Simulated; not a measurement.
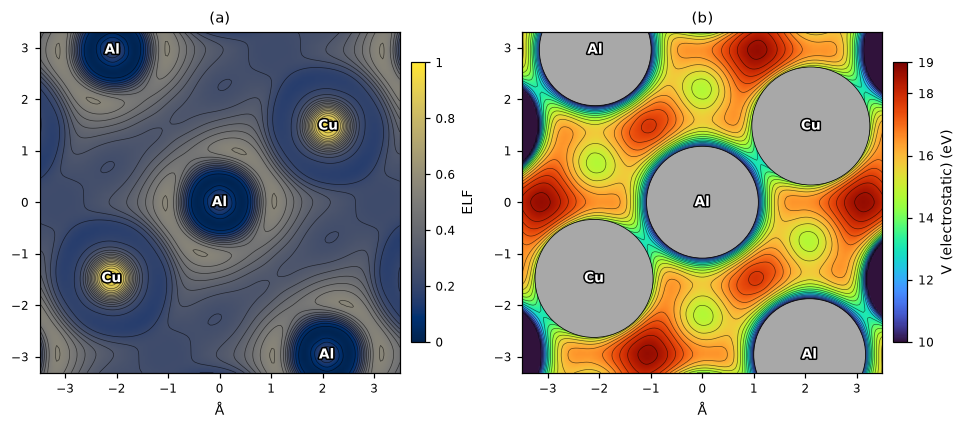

Figure. AlCu3. (a) ELF; (b) electrostatic potential energy of an electron on the (111) plane of the calculation cell. Grey discs cover the atomic cores in the potential map.

Space group P4/mmm; a structure from a database of computed crystals, not necessarily the ambient phase; computed without spin polarisation.

The calculation used an electronic-structure code, DFT PBEsol, scalar-relativistic, plane waves, PAW.

In a PAW calculation such maps are meaningful between the atoms, not at the nuclei.

Describe what can be read from this map.

Atoms in the plane: Al and Cu. Al–Cu (2.57 Å): the ELF is about 0.40 at the midpoint. The features right at Cu lie inside the PAW spheres, where the map follows smoothed inner orbitals and isn't to be read closely. Outside the cores the potential energy rises away from the atoms and is highest about 1.8 Å from the nearest atoms; its zero is arbitrary.

Does the calculation make it a metal, or give it a gap?

It has no gap at the Fermi level at this level of theory.

The PBEsol cell relaxation behind this (8 atoms in its input) took 6.6 min of wall time on 2 threads of Intel Xeon 6975P-C (Granite Rapids), with a peak memory of 1.7 GiB. The host was shared, and the program was a development build.
